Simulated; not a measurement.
# Run report: Bi$_{2}$S$_{3}$, band-structure calculation (part 2 of 2)

Continued. System: Bi$_{2}$S$_{3}$ (Pnma, 20 atoms in the cell). Method: DFT PBE, spin-orbit coupling, plane waves, PAW; cutoff 420 eV, 4×8×4 k-mesh, Gaussian smearing of 0.02 eV. The structure derives from an entry of the Crystallography Open Database.

Geometry of the input (Å; fractional positions):
```
11.8383  0.0000  0.0000
0.0000  4.0192  0.0000
0.0000  0.0000  11.1904
Bi 0.4791  0.2500  0.3269
Bi 0.0209  0.7500  0.8269
Bi 0.9791  0.2500  0.1731
Bi 0.5209  0.7500  0.6731
Bi 0.3457  0.7500  0.0324
Bi 0.1543  0.2500  0.5324
Bi 0.8457  0.7500  0.4676
Bi 0.6543  0.2500  0.9676
S  0.2900  0.2500  0.1902
S  0.2100  0.7500  0.6902
S  0.7900  0.2500  0.3098
S  0.7100  0.7500  0.8098
S  0.5468  0.7500  0.1299
S  0.9532  0.2500  0.6299
S  0.0468  0.7500  0.3701
S  0.4532  0.2500  0.8701
S  0.3776  0.7500  0.4460
S  0.1224  0.2500  0.9460
S  0.8776  0.7500  0.0540
S  0.6224  0.2500  0.5540
```

Output, continued:
```
  k-point 0: bands = ["-17.0820", "-17.0820", "-17.0820", "-17.0820", "-17.0793", "-17.0793", "-17.0793", "-17.0793", "-17.0625", "-17.0625", "-17.0624", "-17.0624", "-17.0623", "-17.0623", "-17.0620", "-17.0620", "-17.0597", "-17.0597", "-17.0593", "-17.0593", "-17.0593", "-17.0593", "-17.0591", "-17.0591", "-17.0415", "-17.0415", "-17.0414", "-17.0414", "-17.0413", "-17.0413", "-17.0412", "-17.0412", "-14.1082", "-14.1082", "-14.1082", "-14.1082", "-14.1066", "-14.1066", "-14.1065", "-14.1065",
      "-14.0906", "-14.0906", "-14.0905", "-14.0905", "-14.0886", "-14.0886", "-14.0885", "-14.0885", "-14.0864", "-14.0864", "-14.0861", "-14.0861", "-14.0841", "-14.0841", "-14.0837", "-14.0837", "-14.0702", "-14.0702", "-14.0698", "-14.0698", "-14.0692", "-14.0692", "-14.0679", "-14.0679", "-14.0619", "-14.0619", "-14.0614", "-14.0614", "-14.0612", "-14.0612", "-14.0600", "-14.0600", "-14.0521", "-14.0521", "-14.0516", "-14.0516", "-14.0479", "-14.0479", "-14.0471", "-14.0471",
      "-6.8252", "-6.8252", "-6.5418", "-6.5418", "-6.0804", "-6.0804", "-5.9651", "-5.9651", "-5.9365", "-5.9365", "-5.6395", "-5.6395", "-5.1123", "-5.1123", "-4.7421", "-4.7421", "-4.7222", "-4.7222", "-4.5768", "-4.5768", "-4.4842", "-4.4842", "-4.4031", "-4.4031", "-2.5516", "-2.5516", "-2.3541", "-2.3541", "-2.3435", "-2.3435", "-1.8854", "-1.8854", "-1.8476", "-1.8476", "-1.8436", "-1.8436", "-0.8465", "-0.8465", "-0.3165", "-0.3165",
      "2.6463", "2.6463", "2.9255", "2.9255", "3.2272", "3.2272", "3.3718", "3.3718", "3.8308", "3.8308", "3.8548", "3.8548", "3.9074", "3.9074", "4.1587", "4.1587", "4.2070", "4.2070", "4.4058", "4.4058", "4.4606", "4.4606", "4.6398", "4.6398", "4.7441", "4.7441", "4.8044", "4.8044", "4.8570", "4.8570", "4.8819", "4.8819", "5.0132", "5.0132", "5.1577", "5.1577", "5.3289", "5.3289", "5.4402", "5.4402",
      "5.5253", "5.5253", "5.8336", "5.8336", "5.8920", "5.8920", "5.9803", "5.9803", "6.0545", "6.0545", "6.1089", "6.1089", "6.1281", "6.1281", "6.1469", "6.1469", "6.1598", "6.1598", "6.2207", "6.2207", "6.3440", "6.3440", "6.4181", "6.4181", "6.6767", "6.6767", "6.6960", "6.6960", "6.7148", "6.7148", "6.7579", "6.7579", "7.9711", "7.9711", "8.0547", "8.0547", "8.3669", "8.3669", "8.5922", "8.5922",
      "8.7252", "8.7252", "8.9021", "8.9021", "9.3752", "9.3752", "9.6052", "9.6052", "9.8097", "9.8097", "9.9927", "9.9927", "10.0263", "10.0263", "10.2340", "10.2340", "10.2725", "10.2725", "10.3022", "10.3022", "10.3683", "10.3683", "10.6978", "10.6978", "10.8799", "10.8799", "11.0144", "11.0144", "11.0957", "11.0957", "11.3289", "11.3289"]
  k-point 1: bands = ["-17.0820", "-17.0820", "-17.0820", "-17.0820", "-17.0793", "-17.0793", "-17.0793", "-17.0793", "-17.0627", "-17.0627", "-17.0626", "-17.0626", "-17.0621", "-17.0621", "-17.0618", "-17.0618", "-17.0600", "-17.0600", "-17.0596", "-17.0596", "-17.0591", "-17.0591", "-17.0589", "-17.0589", "-17.0415", "-17.0415", "-17.0414", "-17.0414", "-17.0413", "-17.0413", "-17.0412", "-17.0412", "-14.1082", "-14.1082", "-14.1082", "-14.1082", "-14.1066", "-14.1066", "-14.1065", "-14.1065",
      "-14.0905", "-14.0905", "-14.0904", "-14.0904", "-14.0887", "-14.0887", "-14.0886", "-14.0886", "-14.0865", "-14.0865", "-14.0863", "-14.0863", "-14.0840", "-14.0840", "-14.0837", "-14.0837", "-14.0703", "-14.0703", "-14.0700", "-14.0700", "-14.0686", "-14.0686", "-14.0676", "-14.0676", "-14.0630", "-14.0630", "-14.0622", "-14.0622", "-14.0602", "-14.0602", "-14.0596", "-14.0596", "-14.0518", "-14.0518", "-14.0514", "-14.0514", "-14.0480", "-14.0480", "-14.0474", "-14.0474",
      "-6.7757", "-6.7757", "-6.5380", "-6.5380", "-6.2472", "-6.2472", "-6.1630", "-6.1630", "-5.5683", "-5.5683", "-5.5607", "-5.5607", "-5.2019", "-5.2019", "-4.7948", "-4.7948", "-4.6392", "-4.6392", "-4.6331", "-4.6331", "-4.4640", "-4.4640", "-4.4313", "-4.4313", "-2.6231", "-2.6231", "-2.3777", "-2.3777", "-2.3249", "-2.3249", "-2.2700", "-2.2700", "-1.6687", "-1.6687", "-1.3887", "-1.3887", "-0.9092", "-0.9092", "-0.4349", "-0.4349",
      "2.7134", "2.7134", "2.9102", "2.9102", "3.1186", "3.1186", "3.1655", "3.1655", "3.8108", "3.8108", "3.8636", "3.8636", "4.1263", "4.1263", "4.2347", "4.2347", "4.2953", "4.2953", "4.4108", "4.4108", "4.4353", "4.4353", "4.5932", "4.5932", "4.6353", "4.6353", "4.7942", "4.7942", "4.8853", "4.8853", "5.0037", "5.0037", "5.1379", "5.1379", "5.1803", "5.1803", "5.3285", "5.3285", "5.5620", "5.5620",
      "5.5683", "5.5683", "5.7493", "5.7493", "5.9061", "5.9061", "5.9492", "5.9492", "5.9892", "5.9892", "6.0184", "6.0184", "6.0716", "6.0716", "6.0911", "6.0911", "6.1370", "6.1370", "6.1405", "6.1405", "6.4133", "6.4133", "6.4259", "6.4259", "6.5016", "6.5016", "6.6161", "6.6161", "6.7266", "6.7266", "6.8795", "6.8795", "7.8425", "7.8425", "8.2445", "8.2445", "8.3608", "8.3608", "8.6356", "8.6356",
      "8.7457", "8.7457", "8.9784", "8.9784", "9.4913", "9.4913", "9.6176", "9.6176", "9.7172", "9.7172", "9.8961", "9.8961", "10.0579", "10.0579", "10.1192", "10.1192", "10.2285", "10.2285", "10.3743", "10.3743", "10.5139", "10.5139", "10.6108", "10.6108", "10.7679", "10.7679", "11.0045", "11.0045", "11.2632", "11.2632", "11.4106", "11.4106"]
  k-point 2: bands = ["-17.0820", "-17.0820", "-17.0820", "-17.0820", "-17.0793", "-17.0793", "-17.0793", "-17.0793", "-17.0627", "-17.0627", "-17.0627", "-17.0627", "-17.0617", "-17.0617", "-17.0617", "-17.0617", "-17.0600", "-17.0600", "-17.0600", "-17.0600", "-17.0589", "-17.0589", "-17.0589", "-17.0589", "-17.0414", "-17.0414", "-17.0414", "-17.0414", "-17.0412", "-17.0412", "-17.0412", "-17.0412", "-14.1082", "-14.1082", "-14.1082", "-14.1082", "-14.1065", "-14.1065", "-14.1065", "-14.1065",
      "-14.0903", "-14.0903", "-14.0903", "-14.0903", "-14.0887", "-14.0887", "-14.0887", "-14.0887", "-14.0865", "-14.0865", "-14.0865", "-14.0865", "-14.0838", "-14.0838", "-14.0838", "-14.0838", "-14.0703", "-14.0703", "-14.0703", "-14.0703", "-14.0677", "-14.0677", "-14.0677", "-14.0677", "-14.0633", "-14.0633", "-14.0633", "-14.0633", "-14.0596", "-14.0596", "-14.0596", "-14.0596", "-14.0513", "-14.0513", "-14.0513", "-14.0513", "-14.0479", "-14.0479", "-14.0479", "-14.0479",
      "-6.6413", "-6.6413", "-6.6413", "-6.6413", "-6.2875", "-6.2875", "-6.2875", "-6.2875", "-5.4176", "-5.4176", "-5.4176", "-5.4176", "-5.1135", "-5.1135", "-5.1135", "-5.1135", "-4.5351", "-4.5351", "-4.5351", "-4.5351", "-4.5071", "-4.5071", "-4.5071", "-4.5071", "-2.5898", "-2.5898", "-2.5898", "-2.5898", "-2.3187", "-2.3187", "-2.3187", "-2.3187", "-1.3485", "-1.3485", "-1.3485", "-1.3485", "-0.7464", "-0.7464", "-0.7464", "-0.7464",
      "2.8884", "2.8884", "2.8884", "2.8884", "2.9702", "2.9702", "2.9702", "2.9702", "3.8417", "3.8417", "3.8417", "3.8417", "4.2182", "4.2182", "4.2182", "4.2182", "4.3768", "4.3768", "4.3768", "4.3768", "4.5524", "4.5524", "4.5524", "4.5524", "4.7262", "4.7262", "4.7262", "4.7262", "5.0292", "5.0292", "5.0292", "5.0292", "5.2000", "5.2000", "5.2000", "5.2000", "5.4535", "5.4535", "5.4535", "5.4535",
      "5.6061", "5.6061", "5.6061", "5.6061", "5.8201", "5.8201", "5.8201", "5.8201", "6.0413", "6.0413", "6.0413", "6.0413", "6.0951", "6.0951", "6.0951", "6.0951", "6.1582", "6.1582", "6.1582", "6.1582", "6.2937", "6.2937", "6.2937", "6.2937", "6.5846", "6.5846", "6.5846", "6.5846", "6.7573", "6.7573", "6.7573", "6.7573", "8.0037", "8.0037", "8.0037", "8.0037", "8.5771", "8.5771", "8.5771", "8.5771",
      "8.9601", "8.9601", "8.9601", "8.9601", "9.5129", "9.5129", "9.5129", "9.5129", "9.8861", "9.8861", "9.8861", "9.8861", "10.0224", "10.0224", "10.0224", "10.0224", "10.2434", "10.2434", "10.2434", "10.2434", "10.5583", "10.5583", "10.5583", "10.5583", "10.8722", "10.8722", "10.8722", "10.8722", "11.4231", "11.4231", "11.4231", "11.4231"]
  k-point 44: bands = ["-17.0789", "-17.0789", "-17.0789", "-17.0789", "-17.0788", "-17.0788", "-17.0788", "-17.0788", "-17.0596", "-17.0596", "-17.0596", "-17.0596", "-17.0595", "-17.0595", "-17.0595", "-17.0595", "-17.0581", "-17.0581", "-17.0581", "-17.0581", "-17.0580", "-17.0580", "-17.0580", "-17.0580", "-17.0403", "-17.0403", "-17.0403", "-17.0403", "-17.0402", "-17.0402", "-17.0402", "-17.0402", "-14.1054", "-14.1054", "-14.1054", "-14.1054", "-14.1054", "-14.1054", "-14.1054", "-14.1054",
      "-14.0921", "-14.0921", "-14.0921", "-14.0921", "-14.0916", "-14.0916", "-14.0916", "-14.0916", "-14.0856", "-14.0856", "-14.0856", "-14.0856", "-14.0846", "-14.0846", "-14.0846", "-14.0846", "-14.0659", "-14.0659", "-14.0659", "-14.0659", "-14.0656", "-14.0656", "-14.0656", "-14.0656", "-14.0562", "-14.0562", "-14.0562", "-14.0562", "-14.0557", "-14.0557", "-14.0557", "-14.0557", "-14.0478", "-14.0478", "-14.0478", "-14.0478", "-14.0474", "-14.0474", "-14.0474", "-14.0474",
      "-5.1190", "-5.1190", "-5.1190", "-5.1190", "-5.1183", "-5.1183", "-5.1183", "-5.1183", "-4.9206", "-4.9206", "-4.9206", "-4.9206", "-4.9110", "-4.9110", "-4.9110", "-4.9110", "-4.4356", "-4.4356", "-4.4356", "-4.4356", "-4.4189", "-4.4189", "-4.4189", "-4.4189", "-2.6903", "-2.6903", "-2.6903", "-2.6903", "-2.6833", "-2.6833", "-2.6833", "-2.6833", "-2.4869", "-2.4869", "-2.4869", "-2.4869", "-2.4862", "-2.4862", "-2.4862", "-2.4862",
      "2.3371", "2.3371", "2.3371", "2.3371", "2.3484", "2.3484", "2.3484", "2.3484", "2.9497", "2.9497", "2.9497", "2.9497", "3.0487", "3.0487", "3.0487", "3.0487", "3.7293", "3.7293", "3.7293", "3.7293", "3.7610", "3.7610", "3.7610", "3.7610", "4.2213", "4.2213", "4.2213", "4.2213", "4.3114", "4.3114", "4.3114", "4.3114", "4.6693", "4.6693", "4.6693", "4.6693", "4.6694", "4.6694", "4.6694", "4.6694",
      "5.1724", "5.1724", "5.1724", "5.1724", "5.2143", "5.2143", "5.2143", "5.2143", "5.7257", "5.7257", "5.7257", "5.7257", "5.7283", "5.7283", "5.7283", "5.7283", "6.0277", "6.0277", "6.0277", "6.0277", "6.0744", "6.0744", "6.0744", "6.0744", "6.2535", "6.2535", "6.2535", "6.2535", "6.2662", "6.2662", "6.2662", "6.2662", "8.7237", "8.7237", "8.7237", "8.7237", "8.8735", "8.8735", "8.8735", "8.8735",
      "9.7192", "9.7192", "9.7192", "9.7192", "9.7455", "9.7455", "9.7455", "9.7455", "10.0887", "10.0887", "10.0887", "10.0887", "10.3354", "10.3354", "10.3354", "10.3354", "11.0591", "11.0591", "11.0591", "11.0591", "11.1477", "11.1477", "11.1477", "11.1477", "11.4596", "11.4596", "11.4596", "11.4596", "11.7094", "11.7094", "11.7094", "11.7094"]
--- Löwdin populations: 20 sites ---
  site symbol       q [e]
     0     Bi     14.2161
     1     Bi     14.2161
     2     Bi     14.2161
     3     Bi     14.2161
     4     Bi     14.2189
     5     Bi     14.2189
     6     Bi     14.2189
     7     Bi     14.2189
     8      S      6.4165
     9      S      6.4165
    10      S      6.4165
    11      S      6.4165
    12      S      6.4710
    13      S      6.4710
    14      S      6.4710
    15      S      6.4710
    16      S      6.4781
    17      S      6.4781
    18      S      6.4781
    19      S      6.4781
  spilling = 0.004151 (of n_electrons = 192.000000)
```

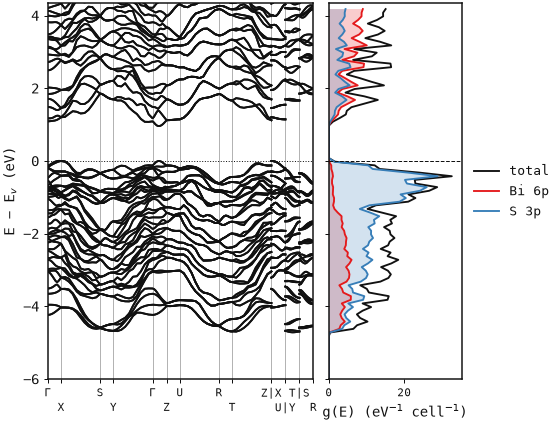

Figure 1. Band structure along Γ–X–S–Y–Γ–Z–U–R–T–Z|X–U|Y–T|S–R and density of states (projected on Löwdin-orthogonalised atomic shells), with energies from the valence-band top. There is a gap of 0.96 eV on this path, direct, at between Γ and Z.

Summary:

```json
{"quantity": "outcome", "value": "converged"}
{"quantity": "space group (tolerance 0.01 Å)", "value": "Pnma (62)"}
{"quantity": "electrons treated", "value": "192"}
{"quantity": "free energy", "value": "−110337.0825 eV"}
{"quantity": "Fermi energy", "value": "7.361 eV"}
{"quantity": "gap on the k-point mesh", "value": "0.96 eV"}
{"quantity": "gap on the band path", "value": "0.96 eV"}
{"quantity": "net moment of the cell", "value": "0.00 μB"}
{"quantity": "integrated absolute moment", "value": "0.00 μB"}
{"quantity": "pressure", "value": "0.44 GPa"}
{"quantity": "largest force (length of the vector)", "value": "0.059 eV/Å"}
{"quantity": "wall time", "value": "22 min (CPU time 2.9 h)"}
{"quantity": "peak memory", "value": "17 GiB"}
```

Hardware used: 8 threads of Arm Neoverse V2. The host was shared with other jobs. The program was a development build.
